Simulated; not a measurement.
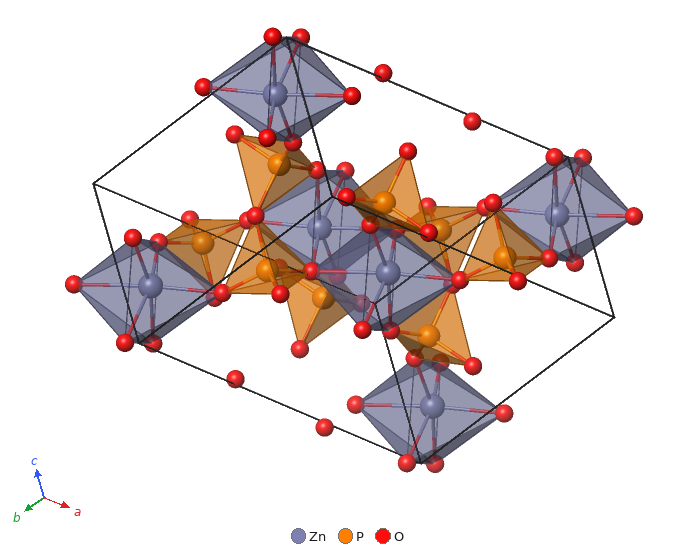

Polyhedral representation of a periodic structure, projected from a general direction. Thin lines show the conventional unit cell, with boundary atoms drawn in all their periodic places. Some neighbours outside the box are added.

Contacts drawn as bonds: O–P up to 2.01 Å, O–Zn up to 2.44 Å (cut-off distances).

The composition is ZnP$_{2}$O$_{6}$.

### What is the coordination of Zn?

Six O in a distorted octahedral arrangement.

### To which atoms is each P bonded?

Four O in a distorted tetrahedral arrangement.

### Name the polyhedra and say how they connect.

The polyhedra are PO4 tetrahedra and ZnO6 octahedra; they share corners and edges.

The cell started as a structure as deposited in the Crystallography Open Database. Earlier steps of the study may have refined or changed the cell and positions. A calculation with the program used it as input.

At this level of theory the cell isn't at rest (compressed, at 8 GPa and force components up to 0.8 eV/Å), so its distances can differ from those at equilibrium, the more so the softer the solid.

The PBE single point behind this (18 atoms in its input) took 8.3 s (wall time) on 4 threads of Intel Xeon Platinum 8259CL (Skylake/Cascade Lake), with a peak memory of 0.88 GiB. The host was shared with other jobs. The program was a development build.
